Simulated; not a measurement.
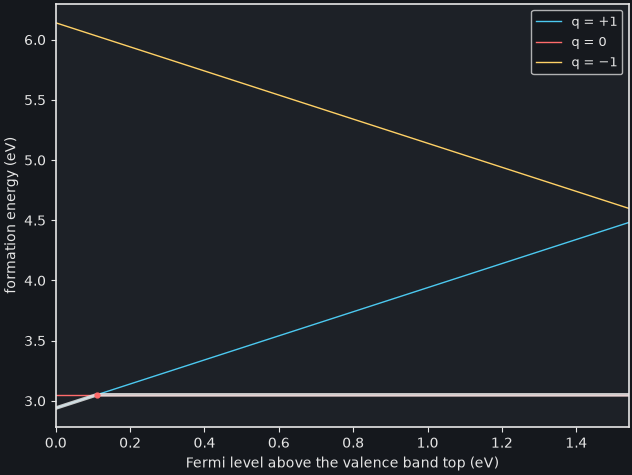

The plot gives the computed formation energy of each charge state against the Fermi level for substitution (removed N, added As) in GaN. The thick line follows the lowest charge state; the axis spans the host's computed gap.

Cell as given: a = 3.216 Å, b = 3.216 Å, c = 3.216 Å, α = 60.00°, β = 60.00°, γ = 60.00°; 2 atoms.

How it was computed, with an electronic-structure code: charge states of a point defect in a periodic supercell, each relaxed, energies over the elements' standard states with the Fermi level at the host's valence band top, point-charge and potential alignment terms added, no band filling term, levels over that top; plane waves with PAW datasets; energies extrapolated to zero smearing. Level: PBE, allowed.

```tsv
setting	value
host atoms in supercell	32
wave cutoff	420 eV
k mesh	2×2×2
occupations	Gaussian
smearing width	0.01 eV
k shift	(0.5, 0.5, 0.5) (mesh steps)
start displacement	0.05 Å
defect kind	substitution
removed element	N
added element	As
defect place	(0.75, 0.75, 0.75) (fraction of the host cell vector)
host gap	1.541 eV
static dielectric xx yy zz	(11, 11, 11)
```

Where do the charge transition levels lie?

The stable charge changes at 0.11 eV (+1/0) above the valence band top.

Which charge is stable in p-type, intrinsic and n-type conditions?

Of the charges run, the lowest is +1 at the valence band top, 0 at mid-gap and 0 at the conduction band bottom, 1.54 eV higher.

What is the formation energy at mid-gap?

With the Fermi level at mid-gap the formation energy is 3.0 eV against the elements' standard states.

Limits of the calculation: charged cell in a neutralising background; coarse k mesh; fractional moment from partly filled bands; narrow smearing for a metal; potential alignment in doubt; random start near the defect, other minima possible; small supercell.

Wall time of the runs with 32 atoms in the input: PBE single point, 6 s; PBE relaxation (3 runs), 66 s to 3.7 min each. They ran on 4 threads of Arm Neoverse V2. Launch command of the longest: `dft run input.yaml --threads 4 --pin off --max-ram 10240MiB --backend cpu --events-out ev --progress --plain --runs-dir out`. The times give a sense of scale, and aren't a controlled comparison. The machines were shared with other jobs. The program was a development build.
